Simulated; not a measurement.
# Calculations on Te2Mo

Part 1: Relaxation

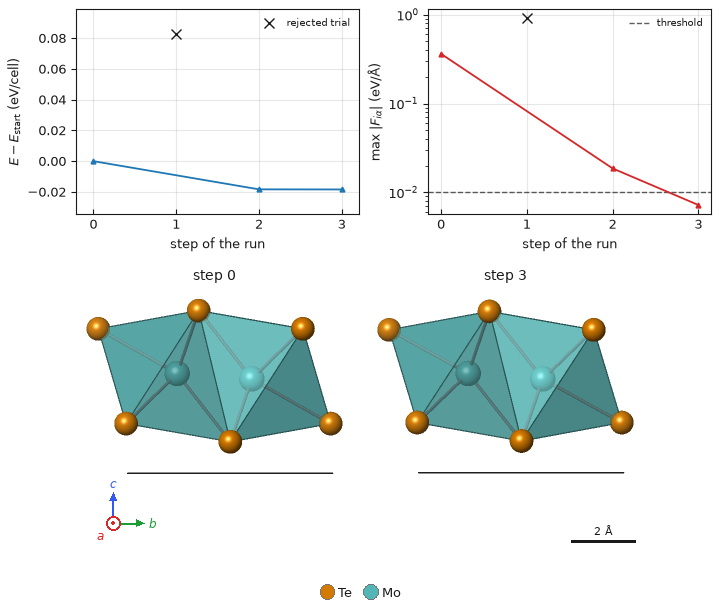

First and last geometry of a relaxation of a slab of composition Te$_{2}$Mo, with the history of the run. Style: polyhedral. Shown: the 2 × 1 repeat of the cell, outlined in the plane, without the vacuum, along the a axis.

Case: biaxial strain +0.020, atoms relaxed.

These are results of DFT PBE+D3(BJ), scalar-relativistic, plane waves, PAW, not measurements. Set-up: plane-wave cutoff 420 eV; k-point mesh 10 × 6 × 1; occupations gaussian; smearing width 0.1 eV; no spin polarisation; atoms relaxed in a fixed cell; force threshold 0.01 eV/Å; at most 40 steps.

Q: What do the curves and the structures tell?

A: It converged. The largest moves relative to the layer's centre, 0.033 Å, are those of Te atoms. Largest moves by element: Te 0.033 Å, Mo 0.002 Å. The lattice vectors keep their values. Near-neighbour distances that change, for instance: Mo–Te 2.718 → 2.698 Å, Mo–Te 2.845 → 2.826 Å, Mo–Te 2.733 → 2.717 Å, Mo–Te 2.862 → 2.851 Å. The energy falls by 18.4 meV per cell of the calculation in 2 accepted moves (3 points after the start). Largest force component: 0.36 eV/Å at the start, 0.0072 eV/Å at the end. The line search rejected the trial step at point 1 of the run, counted from 0. The run took 90 s on 4 threads of Arm Neoverse V1 (shared host), peak memory 1.7 GiB.

Part 2: Relaxation

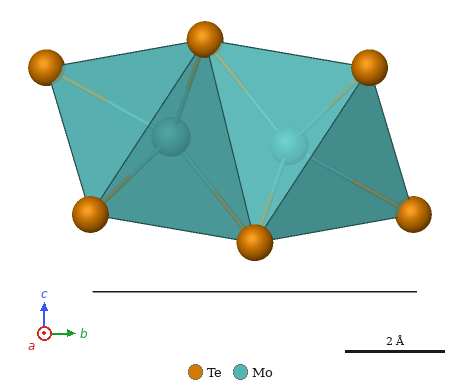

This is the input geometry for a relaxation of a slab of composition Te2Mo. A polyhedral model of the 2 × 1 repeat of the cell, outlined in the plane, without the vacuum, seen along the a axis.

Case: biaxial strain +0.040, atoms relaxed.

Theory: DFT PBE+D3(BJ), scalar-relativistic, plane waves, PAW.

Input file:
```yaml
crystal:
  lattice:
    - [3.5236814104, 0.0, 0.0]
    - [0.0, 6.5878693747, 0.0]
    - [0.0, 0.0, 34.2184459082]
  atoms:
    - { symbol: Te, position: [0.25, 0.5003552001, 0.4394676046] }
    - { symbol: Te, position: [0.75, 0.9910290153, 0.4562515135] }
    - { symbol: Mo, position: [0.75, 0.6056101595, 0.497487585] }
    - { symbol: Mo, position: [0.25, 0.2406814465, 0.502512415] }
    - { symbol: Te, position: [0.25, 0.8552625907, 0.5437484865] }
    - { symbol: Te, position: [0.75, 0.3459364059, 0.5605323954] }
  periodic: [true, true, false]
basis:
  ecutwfc: 420
kpoints:
  mp_grid: { grid: [10, 6, 1] }
  band_path:
    path:
      - [0, 0, 0]
      - [0.5, 0, 0]
      - [0.5, 0.5, 0]
      - [0, 0.5, 0]
      - [0, 0, 0]
      - [0.5, 0.5, 0]
    npoints: 8
hamiltonian:
  xc: pbe
  dispersion: d3bj
scf:
  occupations: { method: gaussian, width: 0.1 }
output:
  forces: true
  stress: true
  eigenvalues: true
  write_density: true
  write_potential: true
  elf: true
  volumetric_format: npy
relax:
  adjacent_minimum: "off"
  f_tol: 0.01
  max_steps: 40
```

Launched with:
```bash
dft run input.yaml --threads 4 --pin off --max-ram 10240MiB --backend cpu --events-out ev --progress --plain --runs-dir out
```

**Where does the relaxation end?**

The largest moves relative to the layer's centre, 0.065 Å, are those of Te2 and Te5. Te2 goes at 11° to the normal (+c side). Largest moves by element: Te 0.065 Å, Mo 0.003 Å. The cell doesn't change. Among the contacts that change: Mo4–Te6 2.743 → 2.703 Å, Mo3–Te5 2.884 → 2.844 Å, Mo3–Te6 2.753 → 2.722 Å, Mo4–Te5 2.905 → 2.887 Å. The energy falls by 69.2 meV per cell of the calculation in 3 accepted moves (4 points after the start). Largest force component: 0.69 eV/Å at the start, 0.0056 eV/Å at the end. The line search rejected the trial step at point 1 of the run, counted from 0. Cost: 120 s on 4 threads of Arm Neoverse V1 (shared host), peak memory 2 GiB.

After the run, drawn alike:

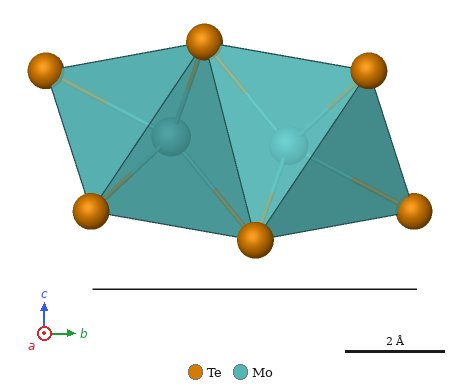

Part 3: A change

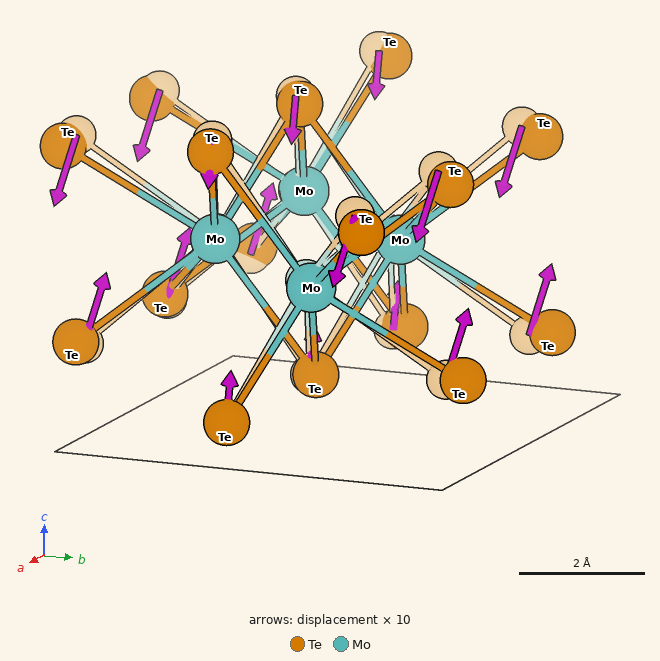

A slab of composition Te$_{2}$Mo (cut from the P2_1/m phase), drawn pale, and a changed version of it, drawn solid. The purple arrows show how the atoms are displaced (without the part that the change of the cell carries along), magnified 10 times. A ball-and-stick model of the 2 × 1 repeat of the cell, outlined in the plane, without the vacuum, seen slightly off an axis.

Level of theory: DFT PBE+D3(BJ), scalar-relativistic, plane waves, PAW. Set-up: plane-wave cutoff 420 eV; k-point mesh 10 × 6 × 1; occupations gaussian; smearing width 0.1 eV; no spin polarisation.

**Describe the change and its computed effect.**

The sheet is strained in its plane (biaxially) by +7.0 %. The atoms are relaxed. The energy rises by 111 meV per atom. In the plane the drawn cell goes a 6.776 → 7.251 Å (+7.0 %), b 6.334 → 6.778 Å (+7.0 %). The largest moves relative to the cell and the layer's centre, 0.13 Å, are those of Te atoms. Largest moves by element: Te 0.13 Å, Mo 0.01 Å. Near-neighbour distances before and after: Mo–Te 2.820 → 2.954 Å, Mo–Te 2.807 → 2.860 Å, Mo–Te 2.694 → 2.716 Å, Mo–Te 2.713 → 2.723 Å. The space group stays P2_1/m (No. 11).
